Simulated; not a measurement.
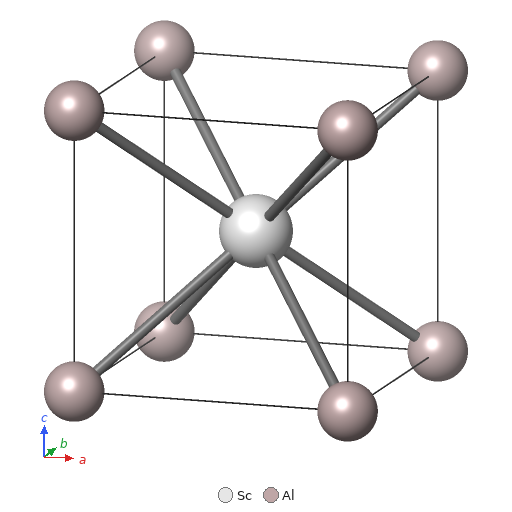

System: ScAl, space group Pm-3m (No. 221). The picture shows the cell.

The given structure:
```
CELL_PARAMETERS angstrom
3.36910 0.00000 0.00000
0.00000 3.36910 0.00000
0.00000 0.00000 3.36910
ATOMIC_POSITIONS crystal
Sc 0.50000 0.50000 0.50000
Al 0.00000 0.00000 0.00000
```

One of the inputs:
```
crystal:
  lattice:
    - [3.3690951359, 0.0, 0.0]
    - [0.0, 3.3690951359, 0.0]
    - [0.0, 0.0, 3.3690951359]
  atoms:
    - { symbol: Sc, position: [0.5, 0.5, 0.5] }
    - { symbol: Al, position: [0.0, 0.0, 0.0] }
basis:
  ecutwfc: 500
kpoints:
  mp_grid: { grid: [16, 16, 16] }
hamiltonian:
  xc: r2scan
scf:
  occupations: { method: gaussian, width: 0.1 }
output:
  forces: true
  stress: true
  eigenvalues: true
```

Launched with:
```bash
dft run input.yaml --threads 1 --pin off --max-ram 2560MiB --backend cpu --events-out ev --progress --plain --runs-dir out
```

How it was computed, with an electronic-structure code: energy, stress and cell of a relaxed crystal along a series of strains, atoms and what the cell freedom names relaxed within the symmetry; plane waves with PAW datasets, Γ-centred k mesh; energies extrapolated to zero smearing. Level: r2SCAN, no spin polarisation.

| setting | value |
| --- | --- |
| wave cutoff | 500 eV |
| k mesh | 16×16×16 |
| occupations | Gaussian |
| smearing width | 0.1 eV |
| strain kind | isotropic |
| cell freedom | cell held, all vectors scaled |

What does the calculation give for the energy change and volume change against strain? The strain takes the values −6, −4, −2, 0, 2, 4, 6 %.

The energy rises on both sides of the starting structure, which is therefore a minimum along this path. The energy change is 191 meV/atom at strain −6 % and 132 meV/atom at 6 %; the lowest computed point is at strain 0 % (0 meV/atom), and no other minimum shows. The volume change rises from −16.94 % at strain −6 % to 19.10 % at 6 %. The solid is metallic at every point.

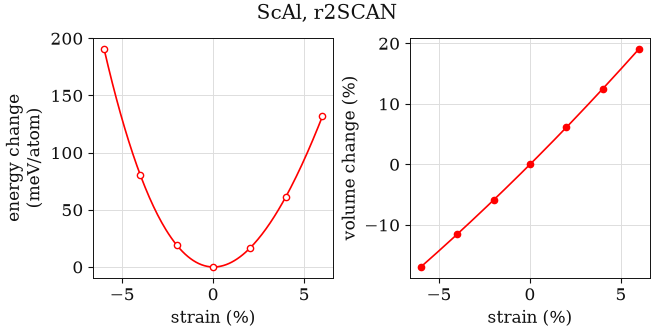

Cost: 7 timed runs behind this (r2SCAN single point; inputs of 2 atoms) needed 6.2 to 20 s of wall time each (median 9.5 s), on one thread of Arm Neoverse V2 or Intel Xeon at 2.5 GHz (Skylake/Cascade Lake). The hosts were shared with other jobs. The program was a development build.
